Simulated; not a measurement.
Al2Ru: geometry relaxation (part 1 of 2)

- system: Al2Ru (3 atoms in the cell)
- method: DFT PBEsol, scalar-relativistic, plane waves, PAW, PAW set soft_1, no spin polarisation

The structure derives from a Materials Project entry.

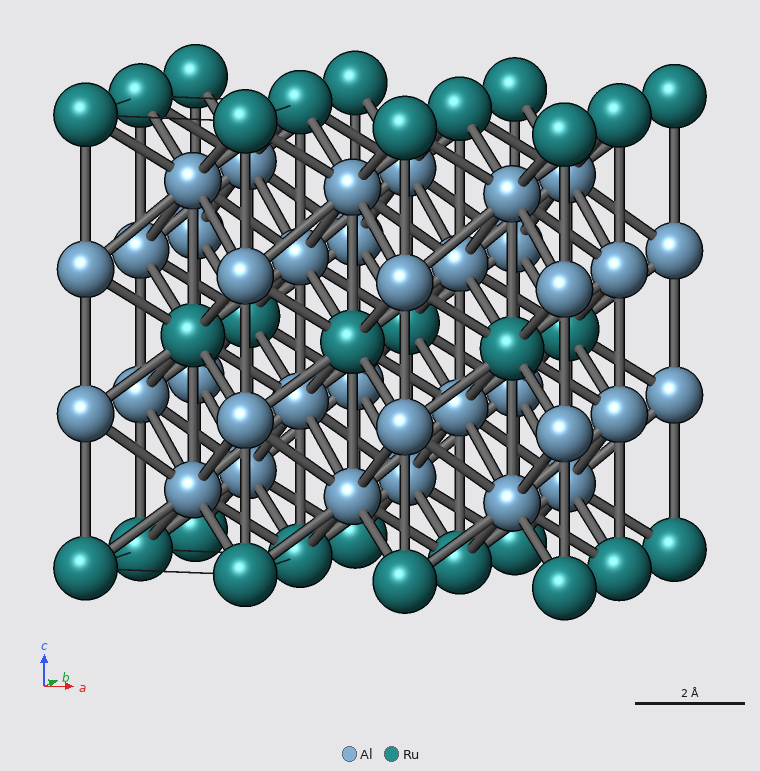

Figure 1. The input geometry (ball-and-stick view of the cell 2 times as large as that of the calculation, set on its symmetry axes, repeated 3 × 2 × 1, seen slightly off an axis).

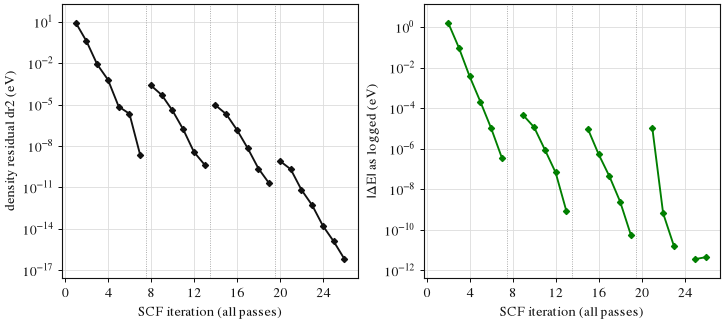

Figure 2. Convergence of the self-consistent field: density residual dr2 and size of the energy change against the SCF iteration. The dotted lines part the SCF passes of the relaxation: geometry steps, rejected trials and re-solves on a re-selected basis. The passes take 7, 6, 6 and 7 iterations.

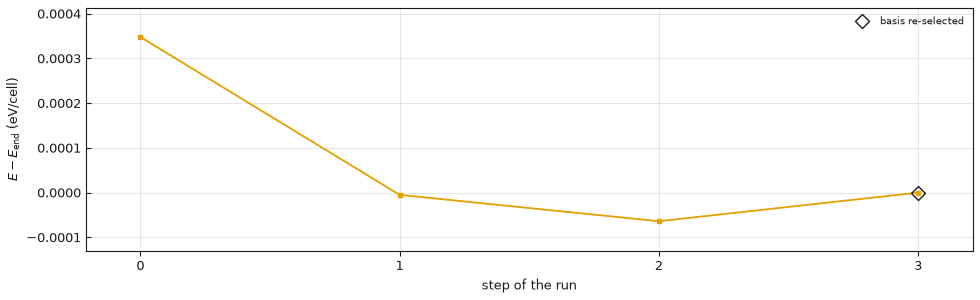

Figure 3. Progress of the relaxation, step by step (the first geometry is step 0 here and step 1 in the log). The energy falls by 0.4 meV per cell of the calculation in 2 geometry steps. Largest force component: 0.049 eV/Å at the start, 0.002 eV/Å at the end. Pressure: −0.46 GPa at the start and −0.01 GPa at the end. No atom moves by more than 0.005 Å relative to the cell. The volume changes by −0.2 %, with a = b stay at 3.121 Å, c 8.444 → 8.422 Å (−0.3 %). Distances before and after: Al1–Al2 2.688 → 2.680 Å, Al1–Ru3 2.878 → 2.871 Å. The space group stays I4/mmm (No. 139). A last SCF at the same geometry on a re-selected plane-wave basis shifts the energy by +0.1 meV per cell of the calculation. (Atoms are counted from 1 in the order of the input.)

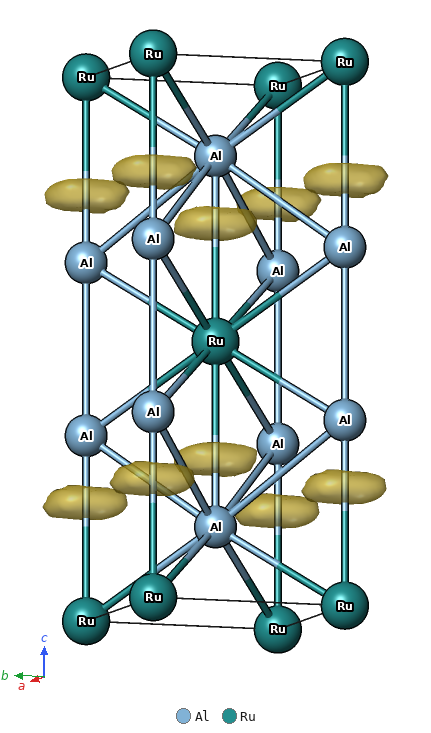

Figure 4. Isosurface of the electron localisation function at 0.65 (yellow), seen at an oblique angle. Core shells and regions of very low density are left out. Sticks mark near contacts. The outline is the cell set on symmetry axes. Values along some short contacts: Al–Ru (2.58 Å): the ELF is about 0.40 at the midpoint (no localised pair between them). Al–Al (2.68 Å): the ELF is about 0.45 at the midpoint (no shared electron pair). The fields are those of the smooth PAW valence density.

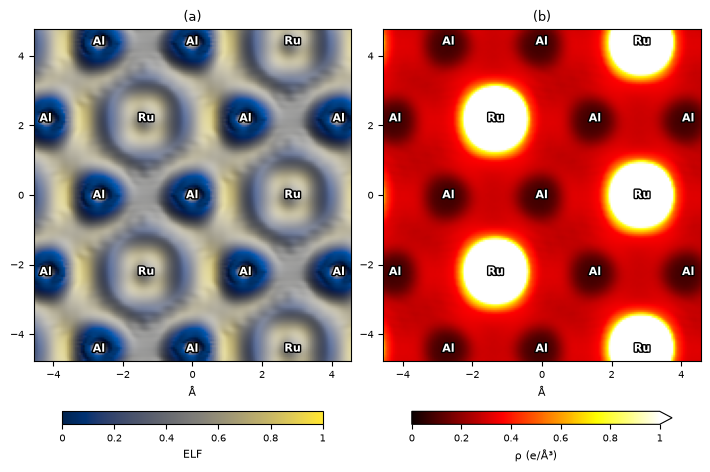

Figure 5. (a) ELF; (b) valence electron density on the (110) plane of the conventional cell. Atoms in the plane: Al and Ru. Al–Ru (2.58 Å): ρ is about 0.37 e/Å³ halfway; the ELF is about 0.40 at the midpoint; no localised pair between them. Al–Al (2.68 Å): ρ is about 0.24 e/Å³ halfway; the ELF is about 0.45 at the midpoint (no shared electron pair). Al–Ru (2.87 Å): ρ at the midpoint is about 0.3 e/Å³; the ELF is about 0.50 at the midpoint; no shared electron pair. Away from the nuclei the density in this plane falls to 0.22 e/Å³ at its lowest. The strong features right at Ru lie inside the PAW spheres (semicore, d or f shells) and say nothing about bonding.

These pictures come from the run below.

Input:
```yaml
crystal:
  lattice:
    - [-1.56042162, 1.56042162, 4.22180559]
    - [1.56042162, -1.56042162, 4.22180559]
    - [1.56042162, 1.56042162, -4.22180559]
  atoms:
    - { symbol: Al, position: [0.65920219, 0.65920219, 0.0] }
    - { symbol: Al, position: [0.34079781, 0.34079781, 0.0] }
    - { symbol: Ru, position: [0.0, 0.0, 0.0] }
basis:
  ecutwfc: 420
kpoints:
  mp_grid: { grid: [18, 18, 18] }
hamiltonian:
  xc: pbesol
  pseudopotentials: { kind: paw, paw: { folder: soft_1 } }
scf:
  occupations: { method: gaussian, width: 0.1 }
output:
  forces: true
  stress: true
  eigenvalues: true
  write_density: true
  write_potential: true
  elf: true
  volumetric_format: npy
relax:
  adjacent_minimum: "off"
  f_tol: 0.005
  max_steps: 80
  cell: { stress_tol: 0.05 }
```

Launched with:
```bash
dft run input.yaml --threads 4 --pin off --max-ram 8192MiB --backend cpu --events-out ev --progress --plain --runs-dir out
```

What the program printed:
```
Warning: [file] the record states the generating functional pbe (its physics header spells it `PBE`), which answers neither for hamiltonian.xc's functional nor for the pbesol family's — results may be inconsistent (PPs are generated against a specific XC)
Warning: [file] the record states the generating functional pbe (its physics header spells it `PBE`), which answers neither for hamiltonian.xc's functional nor for the pbesol family's — results may be inconsistent (PPs are generated against a specific XC)
Engine: dft, aarch64-unknown-linux-gnu
Pseudopotentials: kind: paw
Pseudopotential: Al, paw, valence charge 3, recommended cutoff 420 eV (normal), [file]
Pseudopotential: Ru, paw, valence charge 16, recommended cutoff 420 eV (normal), [file]
Functional definition: PBEsol
  exchange = pbesol_x
  correlation = pbesol_c
Crystal: 3 atoms, lattice volume = 41.119 Å³
Basis set: ecut = 420 eV, 795 PW (Γ), exchange–correlation on 64×64×64 points (8 copies of the dense FFT grid, shifted against one another)
Bands: 15, of which v1, the nominal top of the filled ones, is band 11 counted from 1 (10 counted from 0)
Symmetry: 16 space group operations
Space group: I4/mmm (ITA 139), of the structure as read, at distance tolerance 3.5e-5 Å
k-points: 480 of 5832
Non-local potential: Al, projectors of the file, l = 0: 2, l = 1: 2, l = 2: 1
Non-local potential: Ru, projectors of the file, l = 0: 3, l = 1: 2, l = 2: 2, l = 3: 1
PAW form: soft (Blöchl's): semilocal exchange-correlation on the pseudo side does not see the compensation charge
PAW frozen core: Al, regenerated for the run's functional, and the local potential with it (the file was generated under x = pbe(κ = 0.804, μ = 0.2195149727645171), c = pbe(β = 0.06672455060314922))
PAW frozen core: Ru, regenerated for the run's functional, and the local potential with it (the file was generated under x = pbe(κ = 0.804, μ = 0.2195149727645171), c = pbe(β = 0.06672455060314922))
PAW one-centre angular grid: Al, 110 points (default); XC on 64 Gauss nodes
PAW one-centre angular grid: Ru, 590 points (default); XC on 64 Gauss nodes
Initial density: superposition of atomic densities (chi_scale 0.1, normalization cell, long waves kept (reshape's long-wave potential 0.00 eV rms))
Initial wavefunctions: pseudopotential atomic-orbital guess
Functional: x = pbesol(κ = 0.804, μ = 0.12345679012345678), c = pbesol(β = 0.046)
SCF iter   1: F=—  HF=-6869.373087 eV  |F-HF|=—  |Δ(HF+E_count)|=         —  Δρ=1.26e-1  dr2=8.79e0  ethr=3.10e-3  ⟨swp⟩=5.2  Hψ=36878  notcnv=0
preconditioner: auto → none  [insulator: Δε(μ)=0.363 eV  Ē_g=7.330 eV  σ=0.100 eV  W_gap=0.99  n_scr=10 (ndim 8)  ℏωp=21.7 eV  f_vac=0.000  D(μ)=0.00/eV (n_scr^D=0)  ε∞_Penn≈9.7]
SCF iter   2: F=—  HF=-6867.719601 eV  |F-HF|=—  |Δ(HF+E_count)|=    1.65e0  Δρ=3.14e-2  dr2=3.99e-1  ethr=3.10e-3  ⟨swp⟩=2.0  Hψ=18116  notcnv=0
SCF iter   3: F=—  HF=-6867.623195 eV  |F-HF|=—  |Δ(HF+E_count)|=   9.64e-2  Δρ=6.78e-3  dr2=8.26e-3  ethr=1.81e-3  ⟨swp⟩=2.1  Hψ=11036  notcnv=0
SCF iter   4: F=—  HF=-6867.619482 eV  |F-HF|=—  |Δ(HF+E_count)|=   3.71e-3  Δρ=9.20e-4  dr2=6.41e-4  ethr=3.76e-5  ⟨swp⟩=2.2  Hψ=13620  notcnv=0
SCF iter   5: F=—  HF=-6867.619271 eV  |F-HF|=—  |Δ(HF+E_count)|=   2.10e-4  Δρ=1.99e-4  dr2=7.24e-6  ethr=2.91e-6  ⟨swp⟩=2.1  Hψ=9807  notcnv=0
SCF iter   6: F=—  HF=-6867.619261 eV  |F-HF|=—  |Δ(HF+E_count)|=   1.04e-5  Δρ=6.78e-5  dr2=2.19e-6  ethr=3.29e-8  ⟨swp⟩=2.0  Hψ=12202  notcnv=0
SCF iter   7: F=-6867.619260 eV  HF=-6867.619260 eV  |F-HF|=1.62e-10  |Δ(HF+E_count)|=   3.59e-7  Δρ=4.17e-6  dr2=2.24e-9  ethr=4.55e-10  ⟨swp⟩=6.0  Hψ=41781  notcnv=0
SCF 1 converged in 7 iterations: F = -6867.619260 eV  dr2 = 2.24e-9
  greatest PAW one-centre occupation: 1.000 electrons in one spin orbital (limit 2), on the Ru atom at site 2 (counted from 0), in its partial waves of l = 0
relax step   1: F+E_penalty+E_count = -6867.61926037 eV  Δ(F+E_penalty+E_count) = +0.000e0 eV  max|allowed force component| = 4.941e-2 eV/Å  Δτ_max = 0.0000 Å  P = -0.461 GPa  Ω = 41.119 Å³  (7 SCF iters, dr2 threshold 1.00e-7 eV, accepted)
Crystal: 3 atoms, lattice volume = 41.013 Å³
Initial density: handed on by an earlier stage of this run
Initial wavefunctions: those handed on with the density
iter 1 solved again at ethr=1.07e-6 eV; its pass at ethr=3.10e-3 eV (dr2=2.36e-4 eV) is discarded
SCF iter   1: F=—  HF=-6867.619670 eV  |F-HF|=—  |Δ(HF+E_count)|=         —  Δρ=6.46e-4  dr2=2.45e-4  ethr=1.07e-6  ⟨swp⟩=2.0  Hψ=40891  notcnv=0
preconditioner: auto → Kerker (q_TF=auto, 2.459 Å⁻¹)  [metal: Δε(μ)=0.008 eV  Ē_g=7.341 eV  σ=0.100 eV  W_gap=0.04  n_scr=10 (ndim 8)  ℏωp=21.7 eV  f_vac=0.000  D(μ)=0.26/eV (n_scr^D=0)]
SCF iter   2: F=—  HF=-6867.619626 eV  |F-HF|=—  |Δ(HF+E_count)|=   4.42e-5  Δρ=2.82e-4  dr2=5.07e-5  ethr=1.07e-6  ⟨swp⟩=1.0  Hψ=7200  notcnv=0
SCF iter   3: F=—  HF=-6867.619614 eV  |F-HF|=—  |Δ(HF+E_count)|=   1.15e-5  Δρ=6.82e-5  dr2=3.78e-6  ethr=2.30e-7  ⟨swp⟩=1.0  Hψ=7204  notcnv=0
iter 4 did not close the SCF: its close was put off for the readings that it lacked (scf_convergence_deferred on its scf_iter line)
SCF iter   4: F=-6867.619613 eV  HF=-6867.619613 eV  |F-HF|=1.21e-7  |Δ(HF+E_count)|=   9.01e-7  Δρ=1.86e-5  dr2=1.63e-7  ethr=1.72e-8  ⟨swp⟩=2.0  Hψ=8431  notcnv=0
iter 5 did not close the SCF: its close was put off for the readings that it lacked (scf_convergence_deferred on its scf_iter line)
SCF iter   5: F=-6867.619613 eV  HF=-6867.619613 eV  |F-HF|=1.72e-9  |Δ(HF+E_count)|=   6.75e-8  Δρ=3.66e-6  dr2=3.74e-9  ethr=7.41e-10  ⟨swp⟩=2.0  Hψ=11843  notcnv=0
SCF iter   6: F=-6867.619613 eV  HF=-6867.619613 eV  |F-HF|=3.68e-10  |Δ(HF+E_count)|=  8.52e-10  Δρ=1.02e-6  dr2=4.37e-10  ethr=1.70e-11  ⟨swp⟩=4.5  Hψ=35568  notcnv=0
SCF 2 converged in 6 iterations: F = -6867.619613 eV  dr2 = 4.37e-10
```

A run of the PBEsol cell relaxation behind this (3 atoms in its input) needed 16 s (wall time) on 4 threads of Arm Neoverse V2, with a peak memory of 0.58 GiB. The host was shared, so the time is rough. The program was a development build.
